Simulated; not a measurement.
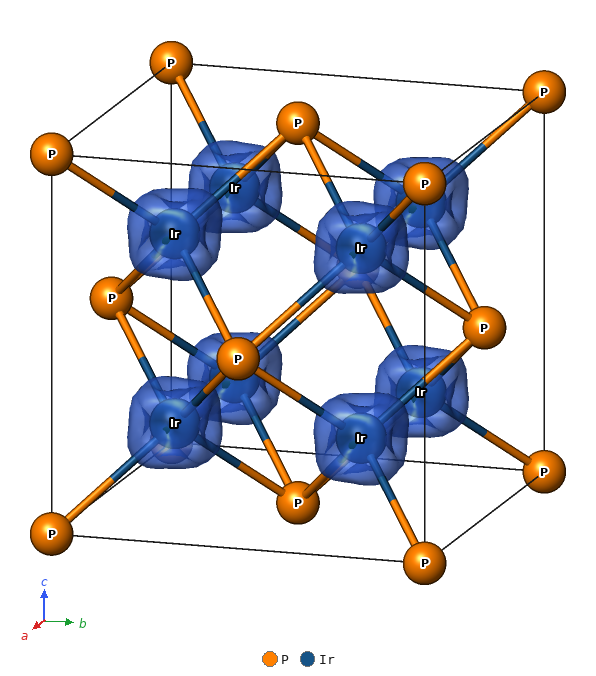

*PIr2. Density of the Kohn–Sham states from −1.2 to 0.0 eV about the Fermi level (the filled states just under the Fermi level), scaled to one electron a cell: blue surface at 0.1 1/Å³, in the conventional cell seen slightly off an axis.*

Space group Fm-3m; the calculation finds a residual pressure of about 2 GPa at this fixed cell. Spin-orbit coupling, left out here, splits and shifts the levels of such heavy elements, by tenths of an eV up to several eV.

Theory: DFT r2SCAN, scalar-relativistic, plane waves, PAW.

The plotted fields are those of the smooth pseudo-waves, so they aren't physical inside the PAW spheres.

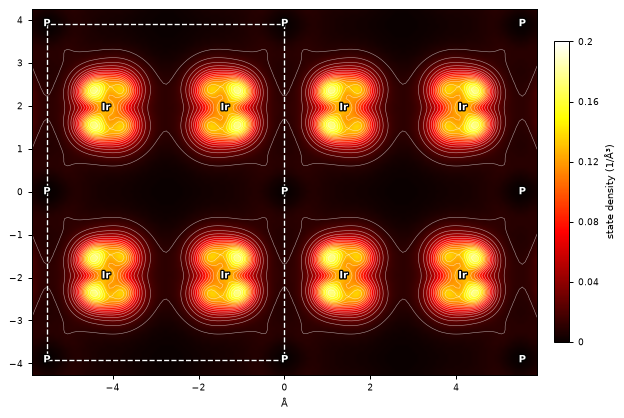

The same field as a map on the (101) plane of the conventional cell.

### What is the character of these states?

Löwdin projections on the PAW files' atomic orbitals give Ir 5d (85 %). In space (atomic cells sized by Bader volumes) the density divides as Ir about 95 % and P little.

Of two timed runs behind this (inputs of 3 atoms), the shorter needed 11 s of wall time and the longer 45 s, on one thread of Arm Neoverse N1. Launch command: `dft run input.yaml --threads 1 --pin off --max-ram 2560MiB --backend cpu --events-out ev --progress --plain --runs-dir out`. The hosts were shared, and the program was a development build.
